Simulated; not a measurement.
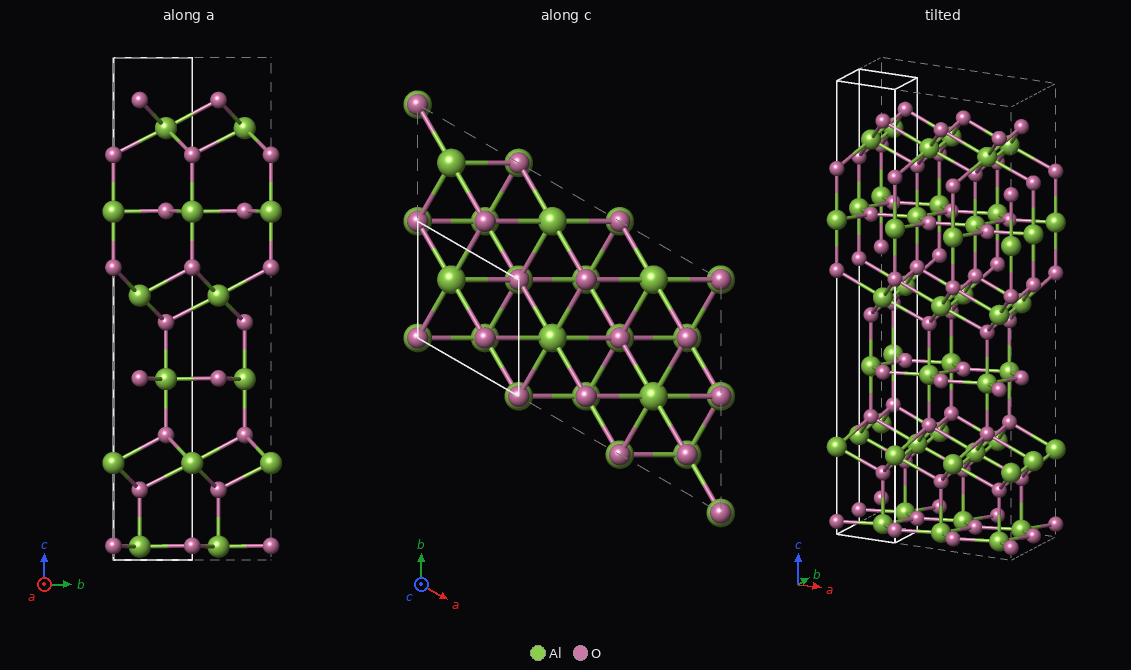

Crystal structure, ball-and-stick style, seen along the a axis, along the c axis and slightly off an axis. A 3×2×1 array of cells is drawn; the conventional unit cell has the solid edges. Cell: a = 2.882 Å, b = 2.882 Å, c = 15.916 Å, α = 90.00°, β = 90.00°, γ = 120.00°.

Characterise what is shown.

- The solid is Al₂O₃.
- The lattice is rhombohedral (trigonal R) and the space group R3m (No. 160).
- Content of the cell: 6 Al, 9 O (Z = 3).
- Al takes two kinds of site: 3a with six O in a distorted octahedral arrangement at about 1.9 Å; 3a with five O in a distorted trigonal bipyramidal arrangement at about 1.7 to 1.8 Å. O takes three kinds of site: 3a with three Al in a trigonal planar arrangement at about 1.7 Å; 3a with four Al in a distorted tetrahedral arrangement at about 1.8 to 1.9 Å; 3a with four Al in a distorted tetrahedral arrangement at about 1.8 to 1.9 Å.
- The bonds build a three-dimensional framework.

The structure was taken from a structure listed in the Materials Project. The cell was then strained or its atoms displaced on purpose. A calculation with the program used it as input.

At this level of theory the cell isn't at rest (compressed, at 54 GPa), so its distances can differ from those at equilibrium, the more so the softer the solid.

The r2SCAN single point behind this (5 atoms in its input) took 11 s on one thread of Intel Xeon 6975P-C (Granite Rapids), with a peak memory of 0.59 GiB. Launch command: `dft run input.yaml --threads 1 --pin off --max-ram 2560MiB --backend cpu --events-out ev --progress --plain --runs-dir out`. The host was shared, and the program was a development build.
